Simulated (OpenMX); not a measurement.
**Energy of CoO along an even scaling of the cell**

System: CoO (R3m, 2 atoms in the cell).
Method: Kohn-Sham DFT of a periodic cell, PBE, OpenMX 2013 PBE set, spin-polarised (OpenMX 3.8.5).

The 7 runs differ only in the geometry, by an even scaling of the cell at fixed fractional positions. The structure derives from a Materials Project entry.

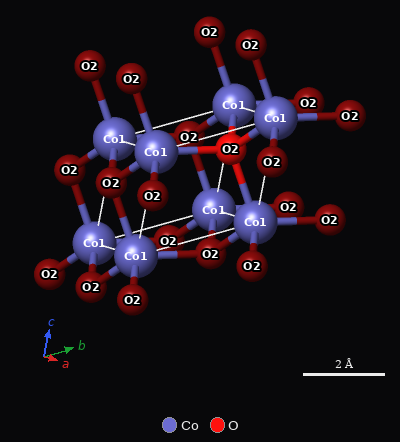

Figure 1. The structure of run 4 (ball-and-stick view of the cell of the calculation, seen slightly off an axis; neighbours outside the cell are drawn fainter; atoms are numbered from 1 in the order of the input).

## Input of run 4
```
System.CurrrentDirectory             ./
System.Name                          CoO
DATA.PATH                            ./DFT_DATA13
level.of.stdout                      1
level.of.fileout                     0
Species.Number                       2
<Definition.of.Atomic.Species
  Co  Co6.0H-s3p2d2          Co_PBE13H
  O   O6.0-s2p2d1            O_PBE13
Definition.of.Atomic.Species>

Atoms.Number                         2
Atoms.SpeciesAndCoordinates.Unit     FRAC
<Atoms.SpeciesAndCoordinates
    1  Co    0.9989783200    0.9989783200    0.9989783200   9.500  7.500
    2  O     0.7510210300    0.7510210300    0.7510210300   3.000  3.000
Atoms.SpeciesAndCoordinates>

Atoms.UnitVectors.Unit               Ang
<Atoms.UnitVectors
     1.6022198417    0.9250420569    2.5664708903
    -1.6022198417    0.9250420569    2.5664708903
     0.0000000000   -1.8500841138    2.5664708903
Atoms.UnitVectors>

scf.XcType                           GGA-PBE
scf.SpinPolarization                 on
scf.ElectronicTemperature            580.226
scf.energycutoff                     500.0
scf.maxIter                          160
scf.EigenvalueSolver                 band
scf.Kgrid                            11 11 11
scf.Mixing.Type                      rmm-diisk
scf.Init.Mixing.Weight               0.01
scf.Min.Mixing.Weight                0.001
scf.Max.Mixing.Weight                0.2
scf.Mixing.History                   40
scf.Mixing.StartPulay                15
scf.criterion                        1.0e-8
scf.stress.tensor                    on
MD.Type                              nomd
```

Command:
```bash
openmx CoO.dat -nt 1 > CoO.std
```

Run 3 has the same physical settings and fractional positions; its lattice vectors (Å) are:
```
   1.591466    0.918834    2.549246
  -1.591466    0.918834    2.549246
   0.000000   -1.837667    2.549246
```

## Results, with one run withheld

```csv
run,volume per atom (Å³),"free energy per atom, from the lowest run given (meV)"
1,10.727,21.52
2,10.955,10.41
3,11.183,?
4,11.411,0.00
5,11.640,0.26
6,11.868,3.76
7,12.096,10.53
```

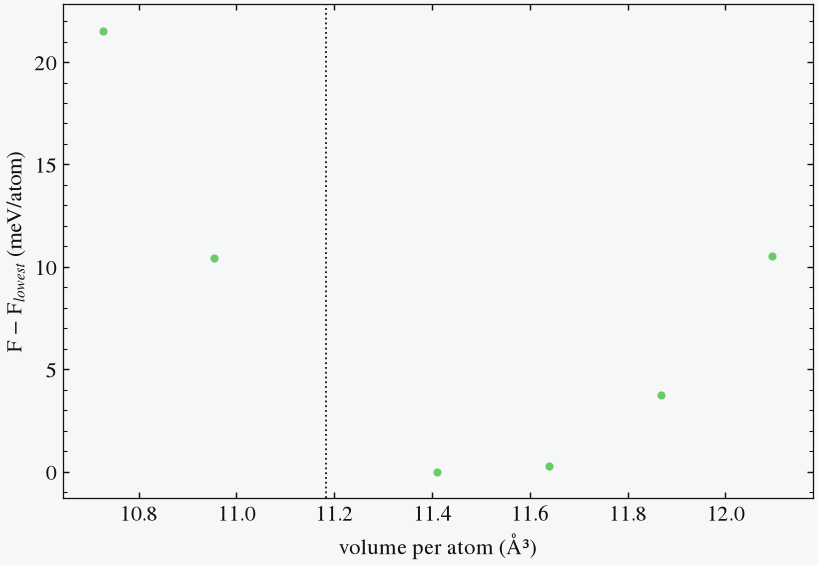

Figure 2. Free energy per atom of the runs given; the dotted line marks run 3.

Estimate the energy of run 3 from the others.

A cubic polynomial in V^(−2/3) (the Birch–Murnaghan form), fitted to the 6 runs given, misses them by at most 0.04 meV per atom. With x = V^(−2/3) − 0.19705 Å⁻², it reads F = −0.12831 + 452.89 x + 2.5415e+05 x² − 1.2643e+06 x³ (meV per atom). At run 3 it gives 3.33 meV per atom, and the run itself gives 3.28. The fit has its minimum at 11.510 Å³ per atom, where V d²F/dV² gives 123 GPa. Cell shape and fractional positions are held, so this is the stiffness under even scaling; the relaxed bulk modulus wasn't computed.

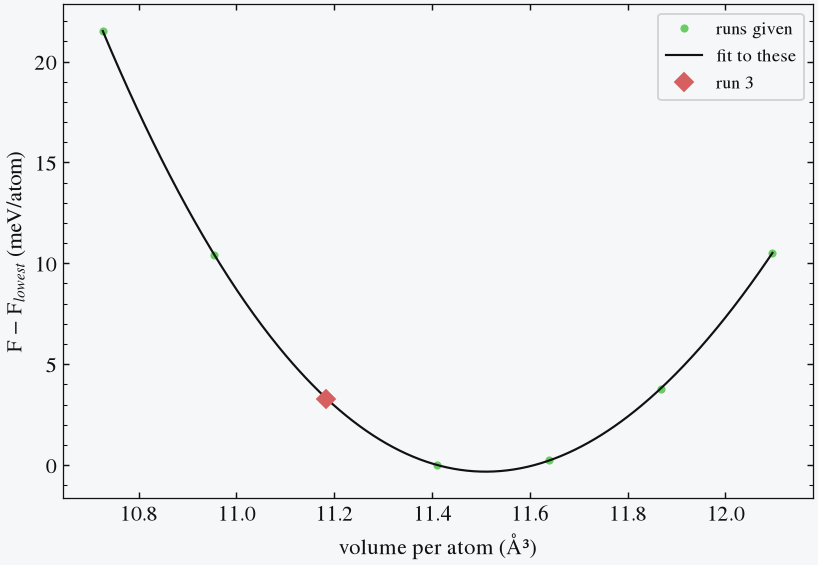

Figure 3. The fit and the withheld run.

## Some lines of the output (run 3)
```
[...]
  Cell_Volume =    150.936321022419 (Bohr^3)
        Total energy (Hartree) at MD = 1
   kloop=0
   kloop=1
   kloop=665
```

Notes: With a small basis of atomic orbitals these values can differ much from converged plane-wave results.

Run times: 7 timed runs behind this (PBE single point; inputs of 2 atoms) took 3.1 to 3.7 min of wall time each (median 3.5 min), on one thread of Arm Neoverse V1. The hosts were shared with other jobs.
